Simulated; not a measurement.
System: LiC, space group Immm (No. 71).

Structure:
```xyz
4
Lattice="-1.8054 2.4110 2.6789 1.8054 -2.4110 2.6789 1.8054 2.4110 -2.6789" Properties=species:S:1:pos:R:3 pbc="T T T"
Li    0.0000    2.4110    1.2791
Li    1.8054    0.0000    1.3997
C     0.0000    4.1973    0.0000
C     0.0000    0.6247    0.0000
```

Computed with an electronic-structure code: Born effective charges by linear response at the zone centre, in units of the proton charge, Cartesian axes of the given cell; DFT, PBE, plane waves, PAW. Level: PBE, no spin polarisation.

periodic directions 3; potentials PAW; wave cutoff 420 eV; k mesh 8×8×8.

What does the calculation give for the mean Born effective charge of each atom? The cases: Li 1; Li 2; C 1; C 2.

All are equal in size, 0.94 e, and the charges add up to 0.00 e. The diagonal components of each atom differ by at most 0.07 e.

| atom | mean Born effective charge (e) | Born charge xx (e) | Born charge zz (e) |
| --- | --- | --- | --- |
| Li 1 | 0.94 | 0.968 | 0.953 |
| Li 2 | 0.94 | 0.968 | 0.953 |
| C 1 | −0.94 | −0.968 | −0.953 |
| C 2 | −0.94 | −0.968 | −0.953 |

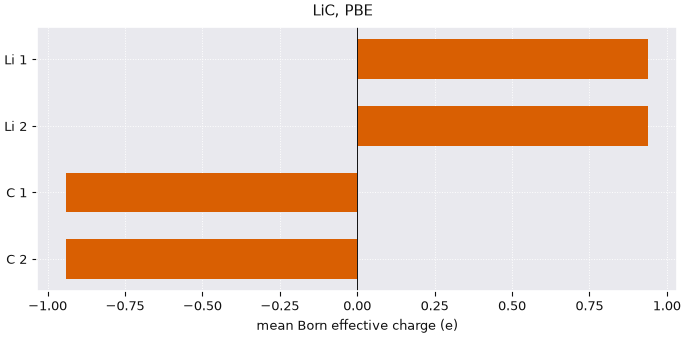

Time and hardware: the run behind this (4 atoms in its input) took 22 s of wall time on 2 threads of AMD EPYC 7R13 (Zen 3), with a peak memory of 0.89 GiB. The command was `dft run input.yaml --threads 2 --pin off --max-ram 20275MiB --backend cpu --events-out ev --progress --plain --runs-dir out`. The host was shared, so the time is rough. The program was a development build.
